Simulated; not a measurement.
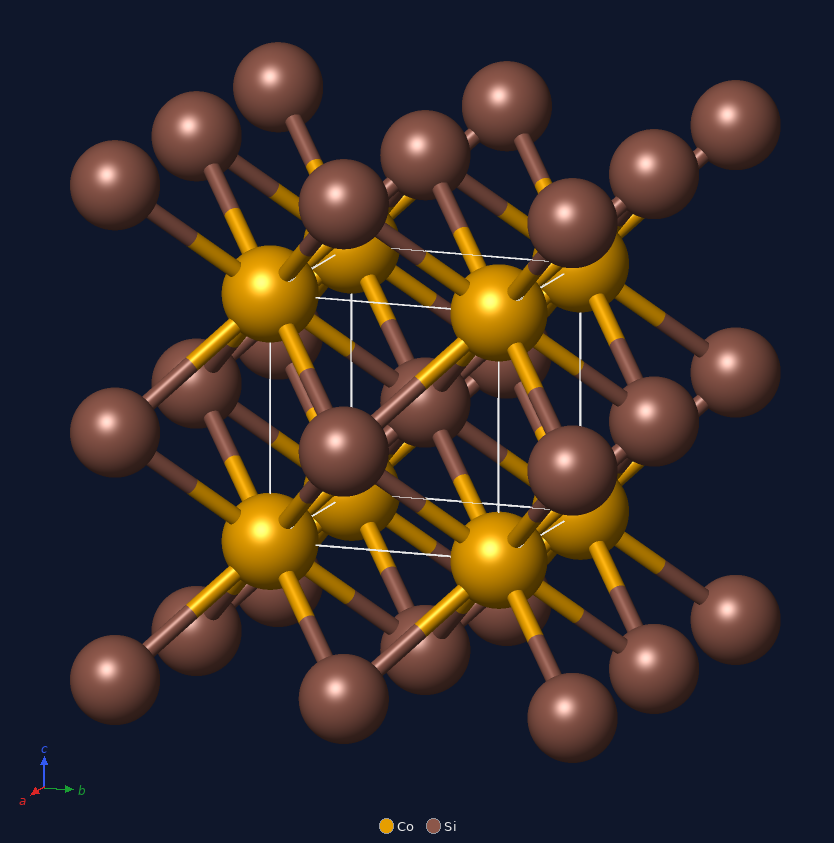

Drawn in the ball-and-stick manner and seen slightly off an axis. The wireframe shows the conventional unit cell. Atoms outside the box are added where they are bonded to one inside.

CoSi, space group Pmmm (No. 47), a = 2.64 Å, b = 2.75 Å, c = 2.86 Å, α = 90.00°, β = 90.00°, γ = 90.00°.

The numbers come from DFT PBEsol, scalar-relativistic, plane waves, PAW, using a basis cut at 420 eV, k-points about 0.11 Å⁻¹ apart, Gaussian smearing of 0.15 eV, collinear spins. The state is ferromagnetic, in a cell of 2 atoms.

**How large a gap does the method give, if there is one?**

No gap: in this calculation bands cross the Fermi level.

**What is the pressure at this volume?**

The computed pressure is 0.3 GPa (compressed: it would expand). The stress isn't hydrostatic: its largest component is 3.5 GPa in size.

The model was built from a structure listed in the Materials Project. The cell was then strained or its atoms displaced on purpose. The program was used for an electronic-structure calculation on it.

Run time: the PBEsol single point behind this (2 atoms in its input) took 2 min of wall time on one thread of Arm Neoverse V2, with a peak memory of 1.1 GiB. The host was shared, so the time is rough. The program was a development build.
